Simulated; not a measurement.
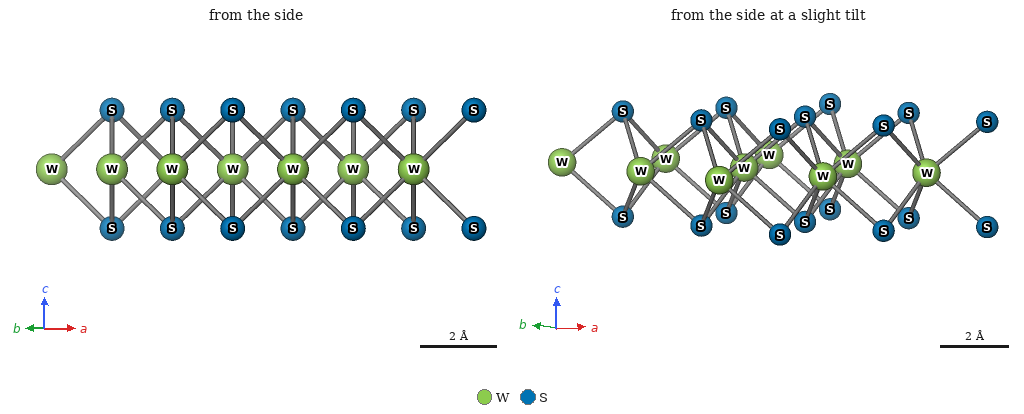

A ball-and-stick picture of a periodic sheet, seen from the side and from the side at a slight tilt. The surface normal points up in side views; the vacuum is left out. 3×3 cells are drawn in the plane, with atoms at the edges repeated.

The cell holds 1 W, 2 S.

Q: Are the two faces alike, and what ends them?

A: The top face ends in S, the bottom face in S. The two faces are alike.

Q: Read the thickness off the scale bar.

A: About 3.1 Å from the lowest to the highest atom.

Q: Go down through the slab and list the planes.

A: Three planes: S / W / S.

Q: What does the bonding look like?

A: The W atoms are each bonded to six S in a trigonal prismatic arrangement at about 2.4 Å. S bonds to three W in a trigonal pyramidal arrangement at about 2.4 Å. Some metal-metal contacts may not be counted. The contacts within bonding distance build WS2 layers parallel to the surface.

The initial geometry was a structure listed in the Materials Project. Later steps of the study changed the cell or its atoms. The program was used for an electronic-structure calculation on it.

The run behind this (3 atoms in its input, 3 SCF iterations) took 1.7 min of wall time on one thread of Intel Xeon at 2.5 GHz (Skylake/Cascade Lake), with a peak memory of 0.73 GiB. The host was shared, so the time is rough. The program was a development build.
